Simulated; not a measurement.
System: CoSi₂, space group Fm-3m (No. 225).

The given structure:
```
CELL_PARAMETERS angstrom
5.31251 0.00000 0.00000
0.00000 -5.31251 0.00000
0.00000 0.00000 -5.31251
ATOMIC_POSITIONS crystal
Co 0.00000 0.00000 0.00000
Co 0.50000 0.50000 0.00000
Co 0.50000 0.00000 0.50000
Co 0.00000 0.50000 0.50000
Si 0.25000 0.25000 0.25000
Si 0.75000 0.75000 0.25000
Si 0.75000 0.25000 0.75000
Si 0.25000 0.75000 0.75000
Si 0.75000 0.75000 0.75000
Si 0.25000 0.25000 0.75000
Si 0.25000 0.75000 0.25000
Si 0.75000 0.25000 0.25000
```

Method: one atom of a crystal moved along a line, all else fixed, by plane-wave density functional theory with PAW datasets, free energies less that of the undisturbed cell; scalar-relativistic. Level: PBEsol, no spin polarisation.

wave cutoff 420 eV; k mesh 10×10×10; occupations Gaussian; smearing width 0.15 eV; k shift (0, 0, 0) (mesh steps); start relaxed; moved atom 5; direction (−0.5774, 0.5774, 0.5774) (Cartesian unit vector).

What does the calculation give for the energy change against displacement? The displacement takes the values −0.300, −0.150, 0.000, 0.075, 0.225 Å.

The energy rises on both sides of the starting structure, which is therefore the lowest of these points. The energy change is 0.3673 eV/cell at displacement −0.300 Å and 0.3217 eV/cell at 0.225 Å; the lowest computed point is at displacement 0.000 Å (0.0000 eV/cell), and no other minimum shows.

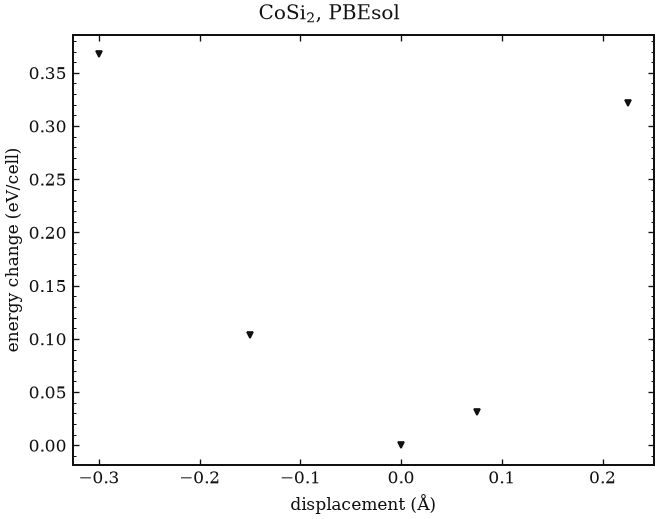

Note: no spin polarisation, a magnetic state may lie lower.

Timing: 5 of the runs behind this (PBEsol single point; inputs of 12 atoms) took 22 to 70 s of wall time each (median 52 s), on one thread of Intel Xeon 6975P-C (Granite Rapids). Launch command: `dft run input.yaml --threads 1 --pin off --max-ram 2560MiB --backend cpu --events-out ev --progress --plain --runs-dir out`. The hosts were shared, and the program was a development build.
